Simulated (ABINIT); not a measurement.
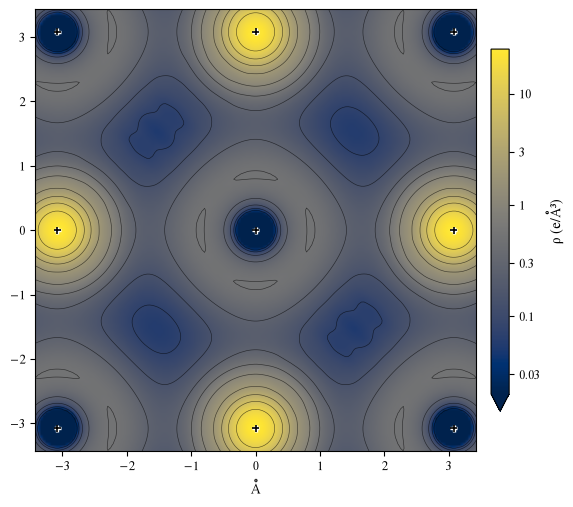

The valence electron density on a plane through atoms (crosses mark nuclei in the plane).

Computed with Kohn-Sham DFT of a periodic cell, RPBE, JTH PAW PBE v2.0 (ABINIT 10.8.3).

Candidates:
A. InAs, a = 6.04 Å, b = 6.04 Å, c = 6.04 Å, α = 90.00°, β = 90.00°, γ = 90.00°. Space group F-43m; computed pressure about 5 GPa in this cell.
B. InTe, a = 6.16 Å, b = 6.16 Å, c = 6.16 Å, α = 90.00°, β = 90.00°, γ = 90.00°. Space group Fm-3m; computed pressure about 4 GPa in this cell.

Question: Which candidate gave the map?

Answer: Candidate B: InTe on the (001) plane of the conventional cell, which holds Te and In. In–Te (3.08 Å): ρ at the midpoint is about 0.24 e/Å³.

Of two timed runs behind this (RPBE band structure; inputs of 2 atoms), the shorter took 58 s of wall time and the longer 85 s, on one thread of Arm Neoverse V1. The hosts were shared with other jobs, which can slow a run.
